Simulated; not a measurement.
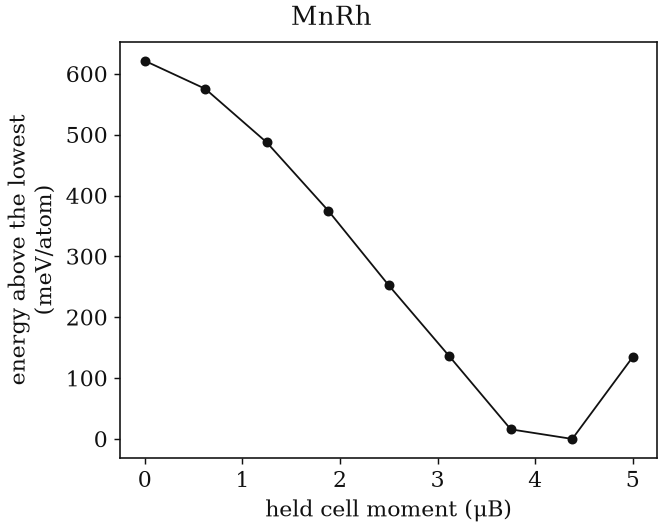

Method: fixed-spin-moment curve at fixed atoms: the total collinear moment of the cell is held, energies count from the lowest point of the curve; plane-wave DFT of a periodic cell. Level: PBE, collinear spin.

```csv
setting,value
cell charge,0 e
exact exchange fraction,0
potentials,PAW default
wave cutoff,420 eV
k mesh,14x14x14
occupation rule,Gaussian
occupation width,0.1 eV
```

Cell as given: a = 3.044 Å, b = 3.044 Å, c = 3.044 Å, α = 90.00°, β = 90.00°, γ = 90.00°; 2 atoms.

Figure. Energy above the lowest against held cell moment for MnRh, space group Pm-3m (No. 221).

The energy above the lowest is 622 meV/atom at held cell moment 0.00 μB and 135 meV/atom at 5.00 μB; the lowest computed point is at held cell moment 4.38 μB (0 meV/atom), and no other minimum shows.

Caveats: one run started without moments.

Cost: 8 timed runs behind this (PBE single point; inputs of 2 atoms) needed 4.5 to 13 s of wall time each (median 9.3 s), on one thread of Arm Neoverse V2. The hosts were shared with other jobs. The program was a development build.
